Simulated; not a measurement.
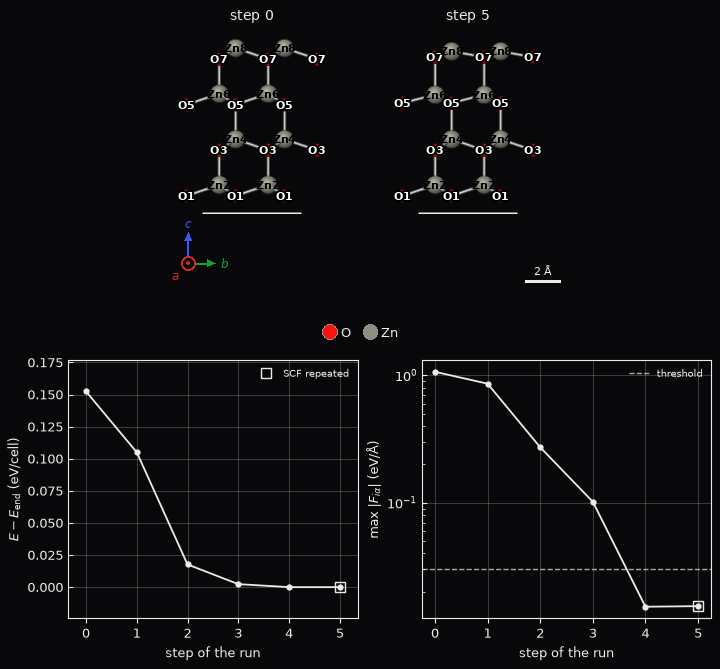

First and last geometry of a constrained relaxation of a slab of composition ZnO (cut from the P6_3mc phase), with the history of the run. The picture is a ball-and-stick view of the 2 × 2 repeat of the cell, outlined in the plane, without the vacuum, seen along the a axis.

Case: clean slab, lower half held. The slab is the (0 0 1) face of ZnO. 4 atoms are held fixed.

Level of theory: DFT PBEsol, scalar-relativistic, plane waves, PAW.

Input
```yaml
crystal:
  lattice:
    - [3.2300235187, 0.0, 0.0]
    - [-1.6150117593, 2.797282422, 0.0]
    - [0.0, 0.0, 25.4527336707]
  atoms:
    - { symbol: O, position: [0.3333333333, 0.6666666667, 0.3339523412] }
    - { symbol: Zn, position: [0.6666666667, 0.3333333333, 0.3587546985] }
    - { symbol: O, position: [0.6666666667, 0.3333333333, 0.436383328] }
    - { symbol: Zn, position: [0.3333333333, 0.6666666667, 0.4611856852] }
    - { symbol: O, position: [0.3333333333, 0.6666666667, 0.5388143148] }
    - { symbol: Zn, position: [0.6666666667, 0.3333333333, 0.563616672] }
    - { symbol: O, position: [0.6666666667, 0.3333333333, 0.6412453015] }
    - { symbol: Zn, position: [0.3333333333, 0.6666666667, 0.6660476588] }
basis:
  ecutwfc: 420
kpoints:
  mp_grid: { grid: [9, 9, 1] }
hamiltonian:
  xc: pbesol
scf:
  occupations: { method: gaussian, width: 0.05 }
output:
  forces: true
  eigenvalues: true
  write_density: true
  write_potential: true
  elf: true
  volumetric_format: npy
relax:
  adjacent_minimum: "off"
  f_tol: 0.03
  max_steps: 70
  constraints: [{ sites: [0, 1, 2, 3] }]
efield:
  axis: 3
  dipole_correction: true
  ramp_width: 0.04
```

Command:
```bash
dft run input.yaml --threads 2 --pin off --max-ram 5120MiB --backend cpu --events-out ev --progress --plain --runs-dir out
```

**Read the history and describe the run.**

It converged. After 4 accepted moves (5 points after the start) the energy has fallen by 0.152 eV per cell of the calculation. The largest force component left free by the constraints goes from 1.1 to 0.015 eV/Å. 1 step only repeated the SCF at the same geometry. Zn8 moves most: 0.18 Å along the normal (−c). Largest moves by element: Zn 0.18 Å, O 0.11 Å. The cell doesn't change. Some distances before and after: Zn6–O7 1.976 → 2.151 Å, Zn4–O5 1.976 → 2.074 Å, O7–Zn8 1.969 → 1.895 Å, O5–Zn6 1.969 → 1.923 Å. Among the angles between lasting bonds that change: Zn6–O7–Zn8 108.7° → 100.2°, O7–Zn8–O7 110.2° → 117.0°, Zn8–O7–Zn8 110.2° → 117.0°.

Run time: a run of the PBEsol relaxation behind this (8 atoms in its input) needed 55 s of wall time on 2 threads of Arm Neoverse V1, with a peak memory of 0.5 GiB. The host was shared, so the time is rough. The program was a development build.
